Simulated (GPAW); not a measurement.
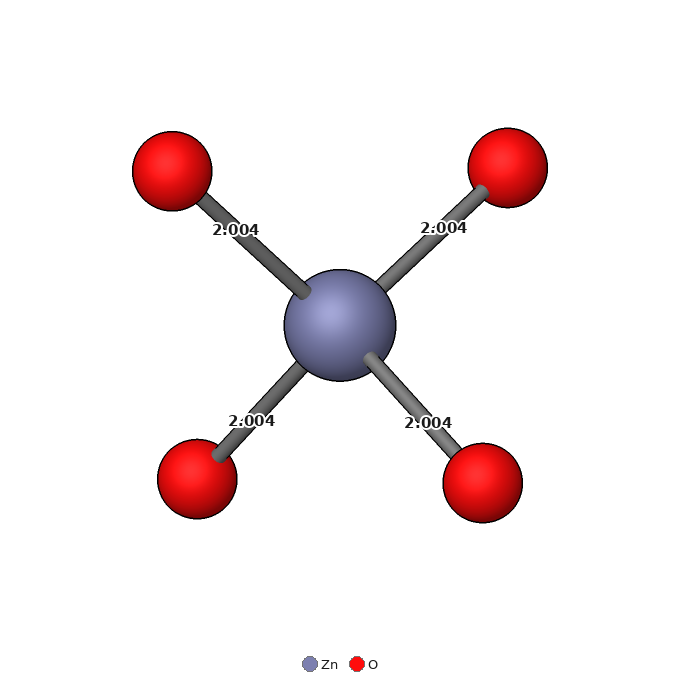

The surroundings of site Zn1 (at 0.000, 0.000, 0.000) in ZnO in space group F-43m, with bond lengths in Å.

Source of the atomic positions: an entry of the Crystallography Open Database, as set up for an electronic-structure calculation.

```
Zn O
1.0
     4.62900    0.00000    0.00000
     0.00000    4.62900    0.00000
     0.00000    0.00000    4.62900
Zn O
4 4
Cartesian
  0.0000 0.0000 0.0000
  0.0000 2.3145 2.3145
  2.3145 0.0000 2.3145
  2.3145 2.3145 0.0000
  1.1572 1.1572 1.1572
  1.1572 3.4717 3.4717
  3.4717 1.1572 3.4717
  3.4717 3.4717 1.1572
```

Bond valence s = exp((R0 − d)/b), R0 fitted to published crystal structures with b = 0.37 Å; R0 in Å: Zn2+–O 1.689.

### Calculate the bond-valence sum of Zn1 from the bonds drawn.

4 × 0.427 = 1.71 v.u., against a formal valence of 2: underbonded (bonds long for this ion) by 0.29.

### And over the whole structure?

| site | x, y, z | formal valence | bond-valence sum | difference |
| --- | --- | --- | --- | --- |
| Zn1 | 0.000, 0.000, 0.000 | +2 | 1.74 | -0.26 |
| O1 | 0.250, 0.250, 0.250 | −2 | 1.74 | -0.26 |

These sums include all anions within 5 Å. The global instability index (root mean square of the differences over all atoms) is 0.26 v.u.: above 0.2, which by the usual rule of thumb marks a strained structure. The cell was not relaxed for this table, and a volume that is off by a few per cent shifts all sums together.

The PBE single point behind this (2 atoms in its input) took 16 s on one thread of Intel Xeon 6975P-C (Granite Rapids). The host was shared with other jobs.
